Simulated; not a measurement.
## Single-point calculation of V3Si (part 2 of 2)

V3Si (8 atoms in the cell); DFT PBE, scalar-relativistic, plane waves, PAW, spin-polarised; cutoff 420 eV, 8×8×8 k-mesh, Gaussian smearing of 0.05 eV, collinear spins. The structure derives from an entry of the Crystallography Open Database.

Geometry of the input (Å; fractional positions):
```
4.7008  0.0000  0.0000
0.0000  4.7008  0.0000
0.0000  0.0000  4.7008
V  0.2500  0.0000  0.5000
V  0.5000  0.7500  0.0000
V  0.7500  0.0000  0.5000
V  0.5000  0.2500  0.0000
V  0.0000  0.5000  0.7500
V  0.0000  0.5000  0.2500
Si 0.0000  0.0000  0.0000
Si 0.5000  0.5000  0.5000
```

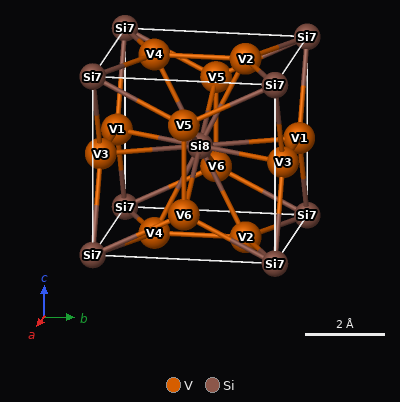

Fig. 1: The structure (ball-and-stick view of the cell of the calculation, seen slightly off an axis; atoms are numbered from 1 in the order of the input).

Log, continued
```
SCF iter   1: F=—  HF=-18750.626969 eV  |F-HF|=—  |Δ(HF+E_count)|=         —  Δρ=5.51e-2 (↑5.51e-2 ↓5.51e-2)  dr2=4.38e0  dr2_m=1.70e0  M=-0.000 μB ∫|m|=2.936 μB  β_m=0.30  ethr=3.10e-3  ⟨swp⟩=5.8  Hψ=47481  notcnv=0  defer=145
preconditioner: auto → Kerker (q_TF=auto, 2.644 Å⁻¹)  [metal: Δε(μ)=0.003 eV  Ē_g=4.821 eV  σ=0.050 eV  W_gap=0.04  n_scr=26 (ndim 8)  ℏωp=22.5 eV  f_vac=0.000  D(μ)=13.53/eV (n_scr^D=202)]
spin=Collinear: Kerker preconditioning applied to the charge; magnetization (m = ρ↑ − ρ↓) channel mixes plain (no charge-response kernel on spin).
SCF iter   2: F=—  HF=-18749.856465 eV  |F-HF|=—  |Δ(HF+E_count)|=   7.71e-1  Δρ=3.72e-2 (↑3.72e-2 ↓3.72e-2)  dr2=1.42e0  dr2_m=9.40e-1  M=0.000 μB ∫|m|=2.763 μB  β_m=0.30  ethr=3.10e-3  ⟨swp⟩=2.0  Hψ=20610  notcnv=0  defer=1528
SCF iter   3: F=—  HF=-18749.626684 eV  |F-HF|=—  |Δ(HF+E_count)|=   2.30e-1  Δρ=2.49e-2 (↑2.49e-2 ↓2.48e-2)  dr2=3.32e-1  dr2_m=5.12e-1  M=-0.000 μB ∫|m|=2.646 μB  β_m=0.30  ethr=1.65e-3  ⟨swp⟩=2.8  Hψ=21895  notcnv=0  defer=1528
SCF iter   4: F=—  HF=-18749.646053 eV  |F-HF|=—  |Δ(HF+E_count)|=   1.94e-2  Δρ=2.04e-2 (↑2.03e-2 ↓2.04e-2)  dr2=1.10e-1  dr2_m=3.76e-1  M=0.000 μB ∫|m|=2.340 μB  β_m=0.30  ethr=3.86e-4  ⟨swp⟩=2.7  Hψ=20623  notcnv=0  defer=1538
SCF iter   5: F=—  HF=-18749.679162 eV  |F-HF|=—  |Δ(HF+E_count)|=   3.31e-2  Δρ=1.66e-2 (↑1.66e-2 ↓1.66e-2)  dr2=7.09e-3  dr2_m=2.58e-1  M=0.000 μB ∫|m|=2.121 μB  β_m=0.30  ethr=1.28e-4  ⟨swp⟩=2.1  Hψ=17636  notcnv=0  defer=1564
SCF iter   6: F=—  HF=-18749.706606 eV  |F-HF|=—  |Δ(HF+E_count)|=   2.74e-2  Δρ=1.39e-2 (↑1.39e-2 ↓1.39e-2)  dr2=1.53e-3  dr2_m=1.82e-1  M=0.000 μB ∫|m|=1.920 μB  β_m=0.30  ethr=8.24e-6  ⟨swp⟩=2.0  Hψ=22950  notcnv=0  defer=1564
SCF iter   7: F=—  HF=-18749.728343 eV  |F-HF|=—  |Δ(HF+E_count)|=   2.17e-2  Δρ=1.18e-2 (↑1.18e-2 ↓1.18e-2)  dr2=5.59e-5  dr2_m=1.33e-1  M=0.000 μB ∫|m|=1.732 μB  β_m=0.30  ethr=1.77e-6  ⟨swp⟩=2.0  Hψ=24892  notcnv=0  defer=1564
SCF iter   8: F=—  HF=-18749.746029 eV  |F-HF|=—  |Δ(HF+E_count)|=   1.77e-2  Δρ=1.02e-2 (↑1.02e-2 ↓1.02e-2)  dr2=1.00e-4  dr2_m=9.90e-2  M=-0.000 μB ∫|m|=1.561 μB  β_m=0.30  ethr=6.50e-8  ⟨swp⟩=3.0  Hψ=26909  notcnv=0  defer=1564
SCF iter   9: F=—  HF=-18749.759575 eV  |F-HF|=—  |Δ(HF+E_count)|=   1.35e-2  Δρ=8.85e-3 (↑8.83e-3 ↓8.85e-3)  dr2=3.85e-5  dr2_m=7.44e-2  M=0.000 μB ∫|m|=1.409 μB  β_m=0.30  ethr=6.50e-8  ⟨swp⟩=3.0  Hψ=26000  notcnv=0  defer=1564
SCF iter  10: F=—  HF=-18749.770081 eV  |F-HF|=—  |Δ(HF+E_count)|=   1.05e-2  Δρ=7.72e-3 (↑7.72e-3 ↓7.71e-3)  dr2=1.20e-5  dr2_m=5.66e-2  M=0.000 μB ∫|m|=1.271 μB  β_m=0.30  ethr=4.48e-8  ⟨swp⟩=3.0  Hψ=26337  notcnv=0  defer=1564
Mixer restart at iter 10: flushing history
spin-set hold released at iteration 10 (site moments contracting): the magnetisation degrees of freedom join the quasi-Newton model from the next iteration; the mixer history was flushed
SCF iter  11: F=—  HF=-18749.778359 eV  |F-HF|=—  |Δ(HF+E_count)|=   8.28e-3  Δρ=6.77e-3 (↑6.77e-3 ↓6.77e-3)  dr2=2.65e-5  dr2_m=4.36e-2  M=0.000 μB ∫|m|=1.147 μB  β_m=0.31  ethr=1.39e-8  ⟨swp⟩=3.0  Hψ=28790  notcnv=0  defer=1564
SCF iter  12: F=—  HF=-18749.799922 eV  |F-HF|=—  |Δ(HF+E_count)|=   2.16e-2  Δρ=3.91e-3 (↑3.91e-3 ↓3.73e-3)  dr2=2.60e-4  dr2_m=1.38e-2  M=-0.000 μB ∫|m|=0.708 μB  β_m=0.64  ethr=1.39e-8  ⟨swp⟩=4.0  Hψ=32955  notcnv=0  defer=1564
SCF iter  13: F=—  HF=-18749.812317 eV  |F-HF|=—  |Δ(HF+E_count)|=   1.24e-2  Δρ=1.47e-3 (↑6.64e-4 ↓1.47e-3)  dr2=6.07e-3  dr2_m=3.51e-4  M=0.001 μB ∫|m|=0.148 μB  β_m=0.57  ethr=1.39e-8  ⟨swp⟩=4.0  Hψ=34345  notcnv=0  defer=1573
SCF iter  14: F=—  HF=-18749.812217 eV  |F-HF|=—  |Δ(HF+E_count)|=   1.01e-4  Δρ=6.71e-4 (↑6.71e-4 ↓4.00e-4)  dr2=2.09e-4  dr2_m=2.58e-4  M=-0.000 μB ∫|m|=0.121 μB  β_m=0.78  ethr=1.39e-8  ⟨swp⟩=3.0  Hψ=28023  notcnv=0  defer=1564
SCF iter  15: F=—  HF=-18749.812770 eV  |F-HF|=—  |Δ(HF+E_count)|=   5.54e-4  Δρ=5.23e-4 (↑3.33e-4 ↓5.23e-4)  dr2=9.44e-4  dr2_m=5.72e-5  M=-0.000 μB ∫|m|=0.040 μB  β_m=0.81  ethr=1.39e-8  ⟨swp⟩=3.0  Hψ=28110  notcnv=0  defer=1564
SCF iter  16: F=—  HF=-18749.812828 eV  |F-HF|=—  |Δ(HF+E_count)|=   5.72e-5  Δρ=4.73e-4 (↑4.73e-4 ↓3.66e-4)  dr2=1.09e-3  dr2_m=2.96e-5  M=-0.000 μB ∫|m|=0.029 μB  β_m=0.72  ethr=1.39e-8  ⟨swp⟩=3.0  Hψ=25798  notcnv=0  defer=1564
SCF iter  17: F=—  HF=-18749.812799 eV  |F-HF|=—  |Δ(HF+E_count)|=   2.87e-5  Δρ=1.74e-4 (↑1.74e-4 ↓1.54e-4)  dr2=1.15e-4  dr2_m=1.07e-5  M=-0.000 μB ∫|m|=0.020 μB  β_m=0.86  ethr=1.39e-8  ⟨swp⟩=2.5  Hψ=23370  notcnv=0  defer=1569
SCF iter  18: F=—  HF=-18749.812803 eV  |F-HF|=—  |Δ(HF+E_count)|=   4.13e-6  Δρ=6.07e-5 (↑5.23e-5 ↓6.07e-5)  dr2=7.58e-6  dr2_m=1.49e-6  M=0.000 μB ∫|m|=0.008 μB  β_m=0.77  ethr=1.39e-8  ⟨swp⟩=2.0  Hψ=21850  notcnv=0  defer=1567
SCF iter  19: F=—  HF=-18749.812785 eV  |F-HF|=—  |Δ(HF+E_count)|=   1.78e-5  Δρ=3.37e-5 (↑3.37e-5 ↓1.84e-5)  dr2=3.46e-6  dr2_m=2.64e-7  M=0.000 μB ∫|m|=0.004 μB  β_m=0.82  ethr=8.82e-9  ⟨swp⟩=2.0  Hψ=17248  notcnv=0  defer=1566
SCF iter  20: F=—  HF=-18749.812786 eV  |F-HF|=—  |Δ(HF+E_count)|=   5.62e-7  Δρ=3.63e-5 (↑2.84e-5 ↓3.63e-5)  dr2=7.11e-6  dr2_m=1.17e-7  M=0.000 μB ∫|m|=0.002 μB  β_m=0.67  ethr=4.02e-9  ⟨swp⟩=2.0  Hψ=16184  notcnv=0  defer=1567
iter 21 did not close the SCF: its close was put off for a magnetic moment that had not settled (scf_convergence_deferred on its scf_iter line)
SCF iter  21: F=-18749.812786 eV  HF=-18749.812786 eV  |F-HF|=5.88e-8  |Δ(HF+E_count)|=   2.26e-7  Δρ=8.95e-6 (↑7.84e-6 ↓8.95e-6)  dr2=3.93e-8  dr2_m=6.23e-8  M=0.000 μB ∫|m|=0.001 μB  β_m=0.83  ethr=1.16e-10  ⟨swp⟩=8.7  Hψ=56914  notcnv=0
iter 22 did not close the SCF: its close was put off for a magnetic moment that had not settled (scf_convergence_deferred on its scf_iter line)
SCF iter  22: F=-18749.812786 eV  HF=-18749.812786 eV  |F-HF|=2.57e-8  |Δ(HF+E_count)|=   1.96e-7  Δρ=3.67e-6 (↑3.67e-6 ↓2.70e-6)  dr2=3.30e-8  dr2_m=4.41e-9  M=0.000 μB ∫|m|=0.000 μB  β_m=0.81  ethr=4.57e-11  ⟨swp⟩=2.0  Hψ=40920  notcnv=0
SCF iter  23: F=—  HF=-18749.812786 eV  |F-HF|=—  |Δ(HF+E_count)|=   2.49e-8  Δρ=7.03e-6 (↑6.48e-6 ↓7.03e-6)  dr2=2.91e-7  dr2_m=8.01e-10  M=0.000 μB ∫|m|=0.000 μB  β_m=0.52  ethr=3.84e-11  ⟨swp⟩=2.0  Hψ=21520  notcnv=0  recentre
iter 24 did not close the SCF: its close was put off for a magnetic moment that had not settled (scf_convergence_deferred on its scf_iter line)
SCF iter  24: F=-18749.812786 eV  HF=-18749.812786 eV  |F-HF|=1.02e-9  |Δ(HF+E_count)|=   1.53e-8  Δρ=1.13e-6 (↑1.13e-6 ↓8.09e-7)  dr2=2.12e-9  dr2_m=5.77e-10  M=0.000 μB ∫|m|=0.000 μB  β_m=0.75  ethr=3.84e-11  ⟨swp⟩=1.1  Hψ=32258  notcnv=0
SCF iter  25: F=-18749.812786 eV  HF=-18749.812786 eV  |F-HF|=1.82e-11  |Δ(HF+E_count)|=   1.53e-9  Δρ=3.10e-7 (↑3.10e-7 ↓3.01e-7)  dr2=1.23e-10  dr2_m=6.75e-11  M=0.000 μB ∫|m|=0.000 μB  ethr=2.46e-12  ⟨swp⟩=1.0  Hψ=32323  notcnv=0
WARN: the starting moments were not kept: the SCF closed with an absolute magnetisation of 6.5e-5 μB, where they sum to 6 μB in size (6 sites). That is at most 0.1 of that sum. Measured as dr2_m measures the in/out step, that magnetisation stands 3.7e-10 eV from none, at or under the dr2_threshold of 1.0e-7 eV: it is no larger than a step whose dr2_m would equal this threshold. The system may hold no moment; this SCF shows only that its start led to no more than that. To try another start: raise the starting moments (crystal.atoms[].spin, magnetization.per_species, magnetization.initial_magnetization, or on a non-collinear deck that types none of these the spinor_matrix: blocks that start its atoms; where the total moment is fixed, keep their sum and leave initial_magnetization as it is; typed ones take the place of any that the run laid by itself, positive ones on a crystal's lanthanoids without a Hubbard term where scf.initial_density.shell_occupations: [] is typed) or, if the notice of its spin-set hold's release reads "site moments contracting" or "site moments show no strong build", lengthen the hold (scf.mixing.spin_hold: { on: { confirm: 4 } }). Each may lead to a state that holds a moment. A second SCF, from the converged charge density, with the starting moments and any scf.initial_density.shell_occupations laid on it anew, would have followed, and was not run: the deck does not ask for one (magnetization.retry_lost_moments is false, the default). To let it run, set magnetization.retry_lost_moments: true and run the deck again, where that key's refused combinations let it; where memory then withholds it, that run's warning says so.
SCF 1 converged in 25 iterations: F = -18749.812786 eV  dr2 = 1.23e-10
  greatest PAW one-centre occupation: 1.000 electrons in one spin orbital (limit 2), on the V atom at site 5 (counted from 0), in its partial waves of l = 0
SCF converged after 25 iterations
Magnetization: 0.0001 μB (43.0000 up, 43.0000 down)
Absolute magnetization: 0.0001 μB (∫|ρ↑−ρ↓|, with the PAW one-centre terms)
Spin contamination: 0.0000 ħ² per cell (⟨S²⟩ above its minimum at these occupations)
Per-site moments (μB) at R_I (Å): [(8.00534212343109e-6, 0.9695345559075002), (8.548356619988594e-6, 0.9695345559075002), (8.005342123414577e-6, 0.9695345559075002), (7.483727358688694e-6, 0.9695345559075002), (5.8351027607459736e-6, 0.9695345559075002), (5.835102760763371e-6, 0.9695345559075002), (-4.962299077536668e-8, 1.0839725867721202), (-7.610502215143117e-8, 1.0839725867721202)]
Free energy (F): -18749.812786 eV
Harris-Foulkes:  -18749.812786 eV  (|F-HF|=1.82e-11)
Internal energy: -18749.793253 eV  (E = F + TS)
E sigma→0 (E₀):  -18749.803020 eV
Entropy (-TS):   -0.019533 eV (-2.442 meV/atom)
Fermi energy:    15.793572 eV
--- Per-component energies (eV) ---
  E_band       = -853.139520
  E_kinetic    = 2111.518089
  E_local      = -6203.409976  (includes V_loc(G=0)·N_el)
  E_nonlocal   = -223.262575
  E_hartree    = 2875.535860
  E_xc         = -898.926955
  E_vxc        = -1093.786148  (∫ρ·V_xc dr)
  E_paw        = -7704.222981  (= ΣΔE_a)
  E_vpaw       = -1195.271476  (= ΣTr[D̂ρ^β])
  E_aug_tail   = 0.001490  (compensation charges beyond the density's cutoff)
  E_ewald      = -8707.026204
  E_smearing   = -0.019533  (= −TS)
  E_closure    = 0.000000  (closes the sum)
  Σ components = -18749.812786   (vs F -18749.812786, Δ=0.00e0)
--- Forces (eV/Å), atoms counted from 1 ---
  atom   1  V     -0.00000144     0.00000112     0.00000000
  atom   2  V      0.00000000     0.00000029     0.00000000
  atom   3  V      0.00000144     0.00000112     0.00000000
  atom   4  V      0.00000000     0.00000071     0.00000000
  atom   5  V      0.00000000    -0.00000123    -0.00000125
  atom   6  V      0.00000000    -0.00000123     0.00000125
  atom   7  Si     0.00000000     0.00000134     0.00000000
  atom   8  Si     0.00000000    -0.00000147     0.00000000
  max |Σ_I F_I| component: 6.38e-7 eV/Å
--- Stress (GPa, compression-positive) ---
       -0.051789       0.000000       0.000000
        0.000000      -0.051783       0.000000
        0.000000       0.000000      -0.051791
  P = ⅓ Tr σ = -0.0518 GPa (-0.518 kbar)
--- Band table (eV; the first three rows and the last of 250) ---
  k-point 0 ↑: bands = ["-47.9719", "-47.8947", "-47.8947", "-47.6794", "-47.6794", "-47.6794", "-22.4786", "-22.4786", "-22.3552", "-21.8879", "-21.8879", "-21.8879", "-21.5972", "-21.5972", "-21.5972", "-21.5828", "-21.5828", "-21.5828", "-21.5081", "-21.5081", "-21.5081", "-21.0511", "-21.0511", "-21.0511", "5.8550", "8.1215", "12.1761", "12.1761", "12.1761", "12.6967", "12.6967", "12.6967", "13.2134", "13.2134", "13.8916", "13.8916", "13.8916", "14.0014", "14.8806", "15.2025", "15.2025", "15.2025", "15.7816", "15.7816", "17.8085", "17.8085", "17.8085", "18.4636", "18.4636", "18.6454", "18.6454", "18.6454", "18.6591", "18.6591", "18.7013", "18.7013"]
  k-point 1 ↑: bands = ["-47.9671", "-47.8969", "-47.8886", "-47.6885", "-47.6794", "-47.6794", "-22.4768", "-22.4523", "-22.3367", "-21.8863", "-21.8863", "-21.8743", "-21.6176", "-21.6176", "-21.5938", "-21.5935", "-21.5600", "-21.5600", "-21.5121", "-21.5121", "-21.5115", "-21.1067", "-21.0512", "-21.0512", "5.9549", "8.0727", "12.0852", "12.1943", "12.1943", "12.4074", "12.7296", "12.7296", "13.1604", "13.4636", "13.9134", "13.9134", "13.9856", "14.0963", "14.9015", "15.2034", "15.2257", "15.2257", "15.8024", "15.8267", "17.6324", "17.7556", "17.7556", "18.3196", "18.3807", "18.5104", "18.5768", "18.5768", "18.6358", "18.6655", "18.6655", "18.7569"]
  k-point 2 ↑: bands = ["-47.9550", "-47.9033", "-47.8694", "-47.7143", "-47.6794", "-47.6794", "-22.4715", "-22.4310", "-22.2278", "-21.8826", "-21.8826", "-21.8371", "-21.6361", "-21.6361", "-21.6241", "-21.5842", "-21.5368", "-21.5368", "-21.5212", "-21.5206", "-21.5206", "-21.2634", "-21.0515", "-21.0515", "6.2408", "7.9113", "11.7418", "11.9367", "12.2192", "12.2192", "12.8410", "12.8410", "13.3760", "13.9393", "13.9886", "13.9886", "14.1332", "14.2804", "14.9593", "15.1990", "15.2250", "15.2250", "15.8058", "15.8732", "17.1039", "17.6520", "17.6520", "18.1341", "18.2275", "18.3258", "18.3679", "18.3887", "18.3887", "18.6322", "18.6322", "18.8414"]
  k-point 124 ↓: bands = ["-47.8013", "-47.8013", "-47.8013", "-47.8013", "-47.8013", "-47.8013", "-21.8323", "-21.8323", "-21.8119", "-21.8119", "-21.8119", "-21.8119", "-21.8119", "-21.8119", "-21.5948", "-21.5948", "-21.5948", "-21.5948", "-21.5948", "-21.5948", "-21.5548", "-21.5548", "-21.5548", "-21.5548", "7.9887", "7.9887", "11.9435", "11.9435", "11.9435", "11.9435", "11.9435", "11.9435", "14.6378", "14.6379", "14.6379", "14.6379", "14.6379", "14.6379", "15.7473", "15.7473", "15.7473", "15.7473", "15.8505", "15.8505", "15.8505", "15.8506", "15.8506", "15.8506", "17.8612", "17.8612", "17.8612", "17.8612", "17.8612", "17.8612", "18.5306", "18.5306"]
--- Löwdin populations: 8 sites ---
  site symbol       q [e]    m [muB]
     0      V     12.6647     0.0000
     1      V     12.6647     0.0000
     2      V     12.6647     0.0000
     3      V     12.6647     0.0000
     4      V     12.6647     0.0000
     5      V     12.6647     0.0000
     6     Si      4.5703    -0.0000
     7     Si      4.5703    -0.0000
  spilling = 0.010132 (of n_electrons = 86.000000)
```

File populations.tsv
```
# site	symbol	l	j	q_up	q_dn
# orbitals = lowdin
# n_electrons = 86.000000
# spilling = 0.010132
0	V	0_3S	-	0.989976	0.989976
0	V	0_4S	-	0.305047	0.305047
0	V	1_3P	-	2.992743	2.992743
0	V	2_3D	-	2.044584	2.044574
1	V	0_3S	-	0.989976	0.989976
1	V	0_4S	-	0.305047	0.305047
1	V	1_3P	-	2.992743	2.992743
1	V	2_3D	-	2.044582	2.044571
2	V	0_3S	-	0.989976	0.989976
2	V	0_4S	-	0.305047	0.305047
2	V	1_3P	-	2.992743	2.992743
2	V	2_3D	-	2.044584	2.044574
3	V	0_3S	-	0.989976	0.989976
3	V	0_4S	-	0.305047	0.305047
3	V	1_3P	-	2.992743	2.992743
3	V	2_3D	-	2.044584	2.044574
4	V	0_3S	-	0.989976	0.989976
4	V	0_4S	-	0.305047	0.305047
4	V	1_3P	-	2.992743	2.992743
4	V	2_3D	-	2.044583	2.044575
5	V	0_3S	-	0.989976	0.989976
5	V	0_4S	-	0.305047	0.305047
5	V	1_3P	-	2.992743	2.992743
5	V	2_3D	-	2.044583	2.044575
6	Si	0_3S	-	0.642247	0.642247
6	Si	1_3P	-	1.642880	1.642881
7	Si	0_3S	-	0.642247	0.642247
7	Si	1_3P	-	1.642880	1.642881
```

Key numbers

- outcome: converged
- space group (tolerance 0.01 Å): Pm-3n (223)
- electrons treated: 86
- free energy: −18749.8128 eV
- Fermi energy: 15.794 eV
- gap on the k-point mesh: none (metallic)
- net moment of the cell: 0.00 μB
- integrated absolute moment: 0.00 μB
- pressure: −0.05 GPa
- largest force (length of the vector): under 0.001 eV/Å
- hardware: 4 threads of Intel Xeon @ 2.50GHz (Skylake/Cascade Lake), 64 GiB of memory available, shared host
- wall time: 1.9 min (CPU time 7.2 min)
- peak memory: 1.2 GiB

Notes

The program warns: starting moments were lost or changed.
